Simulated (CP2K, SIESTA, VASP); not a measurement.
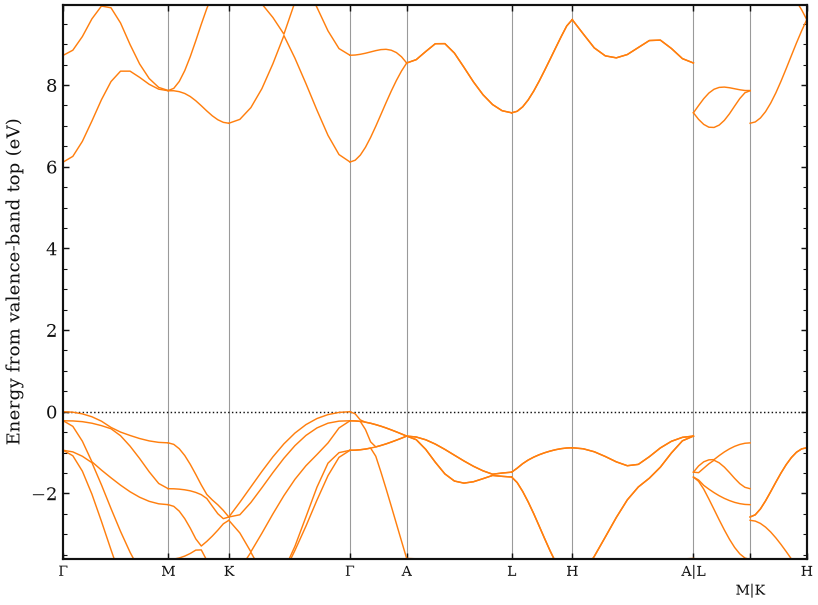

Band structure. Energies are counted from the top of the valence band.

Which of these calculations gave it?
A. rocksalt KI, space group Fm-3m, 2 atoms in the primitive cell (cubic a = 7.066 Å); LDA
B. PtS, space group P4_2/mmc (No. 131), 4 atoms in the cell (a = 3.494 Å, c = 6.116 Å (tetragonal axes)); vdW-DF-cx
C. wurtzite AlN, space group P6_3mc, 4 atoms in the cell (a = 3.128 Å, c = 5.016 Å (hexagonal axes)); PBE0
D. zincblende AlAs, space group F-43m, 2 atoms in the primitive cell (cubic a = 5.661 Å); PBEsol

C. The bands leave a gap. The gap along this path is 6.12 eV and direct: both edges lie at Γ. The top valence level at Γ is a single band, not degenerate (spin aside). The top valence band spans 2.6 eV and the lowest conduction band 3.5 eV. A hexagonal (primitive) lattice: the path Γ–M–K–Γ–A–L–H–A|L–M|K–H runs through the special points of its Brillouin zone.

Level of theory: PBE0, VASP PAW PBE potentials, release 64 (Al, N), no spin polarisation, no spin-orbit coupling, 8×8×6 k mesh, 450 eV cutoff; code VASP.

The PAW data sets were made with another functional. The cell was derived from a database entry in an earlier step, so it needn't be the measured one.

Timing: LDA band structure in CP2K (2 atoms), 21 s on one thread. The hosts were shared, so the times are rough.
